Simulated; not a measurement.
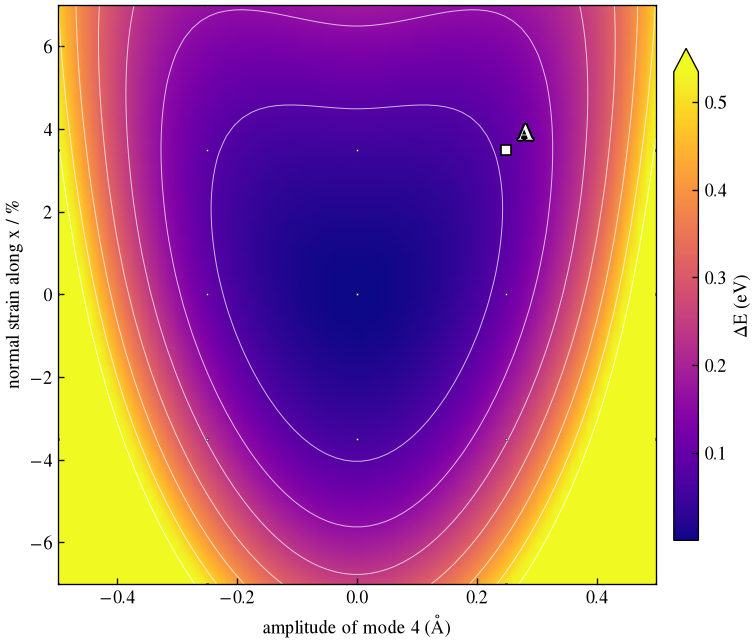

TePt (P6_3/mmc, No. 194; 4 atoms in the cell). The energy is mapped over a normal mode and a strain (zone-centre modes of the 4-atom cell of this scan) (x along [1 0 0], y along [1 2 0], z along [0 0 1] of the conventional cell). Coordinates scanned: (1) amplitude of mode 4 (41 cm⁻¹), largest displacement in the unstrained cell; (2) normal strain along x. Nothing is relaxed (the pattern is fixed in fractional coordinates). The grid has 5 × 5 points; 15 points were computed and 10 follow by symmetry. Points are written as (first, second). Energies are in eV per cell, from the lowest grid point. Method: DFT PBEsol, scalar-relativistic, plane waves, PAW. Settings: cutoff 420 eV, k-mesh 12×12×8 in the order of the run's cell vectors, gaussian smearing 0.15 eV, no spin polarisation.

In the figure: a smooth colour map with a few white contour lines, dots at the grid points, one colour for all values above the top of the scale, the point A. Between grid points the surface is interpolated.

**Which way does the force act at A, and how strong is it?**

A, at (0.25 Å, 3.5 %), is not a stationary point. The computed force is 0.57 eV for each Å towards smaller values of the first coordinate and 0.01 eV for each 1 % towards smaller values of normal strain along x.

PAW datasets: the set soft_1.

Run time: the run behind this (4 atoms in its input) needed 15 min of wall time on 2 threads of Arm Neoverse N1. Launch command: `dft run input.yaml --threads 2 --pin off --max-ram 4096MiB --backend cpu --events-out ev --progress --plain --runs-dir out`. The host was shared with other jobs. The program was a development build.
